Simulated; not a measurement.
A series of calculations on TiZn

**1. Relaxation**

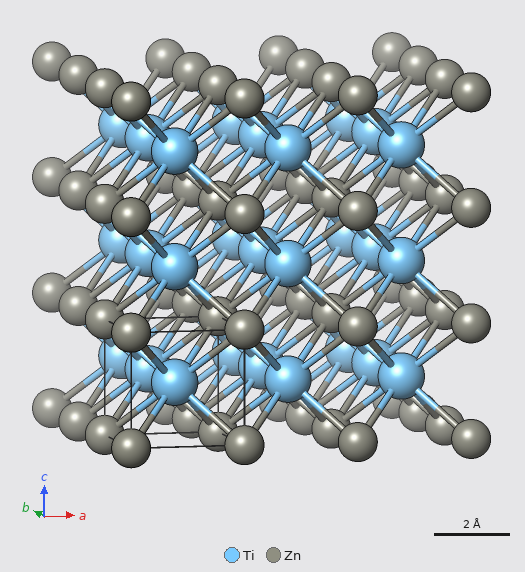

This is the input geometry for a relaxation of a crystal of TiZn (set up in Pm-3m). A ball-and-stick model of the cell of the calculation, repeated 3 × 3 × 3 with one cell outlined, seen slightly off an axis.

Level of theory: DFT PBE, scalar-relativistic, plane waves, PAW.

Input file:
```yaml
crystal:
  lattice:
    - [3.12374757, 0.0, 0.0]
    - [0.0, 3.12374757, 0.0]
    - [0.0, 0.0, 3.12374757]
  atoms:
    - { symbol: Ti, position: [0.5, 0.5, 0.5] }
    - { symbol: Zn, position: [0.0, 0.0, 0.0] }
basis:
  ecutwfc: 420
kpoints:
  mp_grid: { grid: [14, 14, 14] }
hamiltonian:
  xc: pbe
scf:
  occupations: { method: gaussian, width: 0.1 }
output:
  forces: true
  stress: true
  eigenvalues: true
relax:
  adjacent_minimum: "off"
  f_tol: 0.005
  max_steps: 80
  cell: { stress_tol: 0.05 }
```

Launched with:
```bash
dft run input.yaml --threads 1 --pin off --max-ram 1331MiB --backend cpu --events-out ev --progress --plain --runs-dir out
```

> What does the optimiser find from here?

No atom moves by more than 0.005 Å relative to the cell. The volume changes by +2.1 %, with a = b = c 3.124 → 3.145 Å (+0.7 %). Some distances before and after: Ti1–Ti1 3.124 → 3.145 Å, Ti1–Zn2 2.705 → 2.724 Å. The space group stays Pm-3m (No. 221). Over 2 accepted moves (3 points after the start) the energy falls by 2.4 meV per atom. All forces vanish by symmetry, so only the cell relaxes. Pressure: 2.45 GPa at the start and −0.02 GPa at the end. At 1 point the geometry stayed and the basis and grid were re-selected for the new cell (energy shift of 0.1 meV per atom at most each time).

**2. Relaxation**

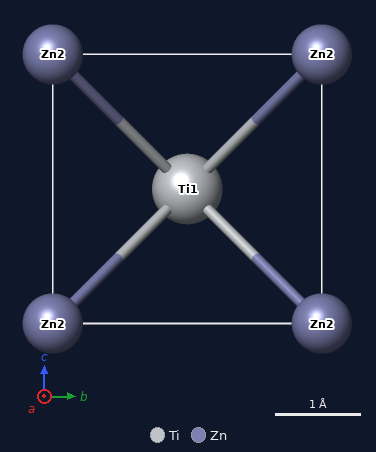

Starting structure of a crystal of TiZn (set up in P4/mmm). Style: ball-and-stick. Shown: the cell of the calculation, along the a axis.

Case: uniaxial strain along a of -3.0 %; b, c and atoms relaxed.

These are results of DFT PBE, scalar-relativistic, plane waves, PAW, not measurements.

Input
```yaml
crystal:
  lattice:
    - [3.0510318227, 0.0, 0.0]
    - [0.0, 3.1689840839, 0.0]
    - [0.0, 0.0, 3.1689840839]
  atoms:
    - { symbol: Ti, position: [0.5, 0.5, 0.5] }
    - { symbol: Zn, position: [0.0, 0.0, 0.0] }
basis:
  ecutwfc: 420
kpoints:
  mp_grid: { grid: [14, 14, 14] }
hamiltonian:
  xc: pbe
scf:
  occupations: { method: gaussian, width: 0.1 }
output:
  forces: true
  stress: true
  eigenvalues: true
relax:
  adjacent_minimum: "off"
  f_tol: 0.008
  max_steps: 40
  cell: { stress_tol: 0.015, fix: [a, angles] }
```

Run as
```bash
dft run input.yaml --threads 1 --pin off --max-ram 1331MiB --backend cpu --events-out ev --progress --plain --runs-dir out
```

### Predict the outcome.

Over 2 accepted moves (3 points after the start) the energy falls by 0.7 meV per atom. All forces vanish by symmetry, so only the cell relaxes. The pressure goes from 1.85 to 0.58 GPa. The SCF was repeated once at an unchanged geometry on a basis and grid sized afresh for the cell, which shifted the energy by 0.1 meV per atom at most. No atom moves by more than 0.005 Å relative to the cell. The volume changes by +1.1 %, with a unchanged at 3.051 Å, b = c 3.169 → 3.186 Å (+0.5 %). Among the contacts that change: Ti1–Ti1 3.169 → 3.186 Å, Ti1–Zn2 2.711 → 2.721 Å. The space group stays P4/mmm (No. 123). The run took roughly 40 core-seconds on a shared host.

History of the run:

| step | E − E(0), meV/atom | pressure, GPa | volume, Å³/atom | note |
| --- | --- | --- | --- | --- |
| 0 | 0.00 | 1.85 | 15.320 |  |
| 1 | -0.61 | 0.43 | 15.507 |  |
| 2 | -0.62 | 0.58 | 15.487 |  |
| 3 | -0.68 | 0.58 | 15.487 | same geometry, new basis |

**3. Series**

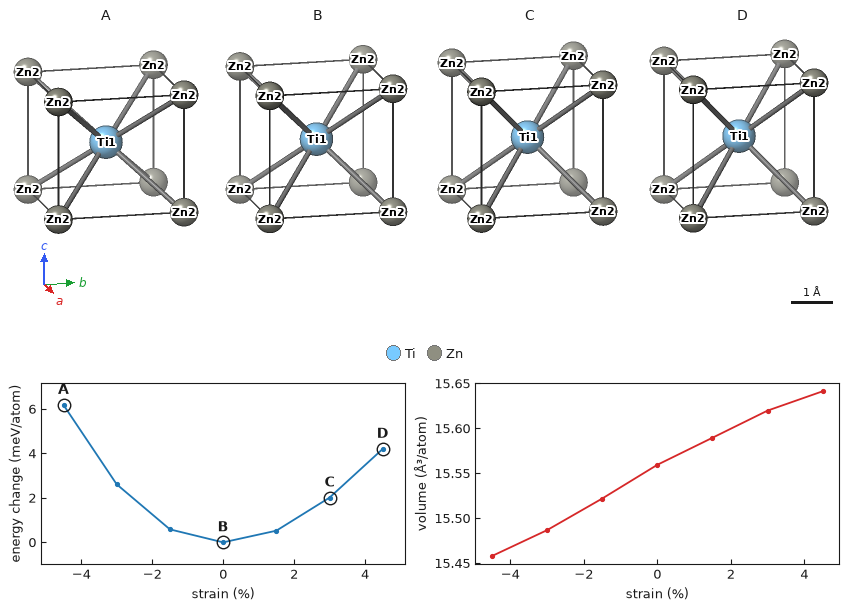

Members of a series of calculations on solid TiZn (set up in Pm-3m), marked on the first curve. The picture is a ball-and-stick view of the cell of the calculation, reduced to other axes, seen slightly off an axis. Lengths and directions refer to the drawn axes.

Computed with DFT PBE, scalar-relativistic, plane waves, PAW. Settings: plane-wave cutoff 420 eV; k-point mesh 14 × 14 × 14; occupations gaussian; smearing width 0.1 eV; no spin polarisation.

Describe the series.

Uniaxial strain along a; b, c and atoms relaxed. A (strain −4.5 %): energy change 6.2 meV/atom, volume 15.46 Å³ per atom. B (strain 0.0 %): energy change 0.0 meV/atom, volume 15.56 Å³ per atom. C (strain 3.0 %): energy change 2.0 meV/atom, volume 15.62 Å³ per atom. D (strain 4.5 %): energy change 4.2 meV/atom, volume 15.64 Å³ per atom. The rest compares A with D. The drawn cell changes as follows: a = b 3.208 → 3.085 Å (−3.8 %), c 3.004 → 3.287 Å (+9.4 %); the volume changes by +1.2 %. Some distances before and after: Ti–Ti 3.004 → 3.287 Å, Ti–Ti 3.208 → 3.085 Å, Ti–Zn 2.721 → 2.731 Å.
